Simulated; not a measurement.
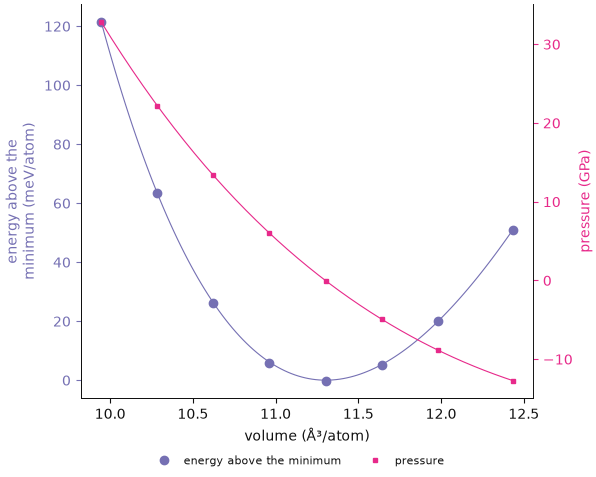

The plot gives the computed energy above the minimum and pressure against volume for ZrO₂, space group P4_2/nmc (No. 137).

Cell as given: a = 3.601 Å, b = 3.601 Å, c = 5.228 Å, α = 90.00°, β = 90.00°, γ = 90.00°; 6 atoms.

Method: third-order Birch-Murnaghan fit to density functional energies at scaled volumes of the given relaxed cell, shape and atoms relaxed at each volume (as far as symmetry leaves them free); energies count from the fitted minimum; plane waves with PAW datasets, Γ-centred k mesh. Level: r2SCAN, no spin polarisation.

```tsv
setting	value
wave cutoff	500 eV
k mesh	6×6×6
occupations	Gaussian
smearing width	0.02 eV
```

Q: What equilibrium volume and bulk modulus follow from the curve?

A: A third-order Birch–Murnaghan fit gives V0 = 11.30 Å³/atom, B0 = 179 GPa and B′ = 5.8.

Q: How does the pressure vary with volume?

A: It falls from 32.82 GPa at volume 9.946 Å³/atom to −12.71 GPa at 12.432 Å³/atom, and changes sign near 11.30 Å³/atom.

Timing: 8 of the runs behind this (inputs of 6 atoms) needed 9.2 to 55 s of wall time each (median 12 s), on 1 to 2 threads of AMD EPYC 9R45 (Zen 5) or Intel Xeon Platinum 8488C (Sapphire Rapids). The hosts were shared, so the times are rough. The program was a development build.
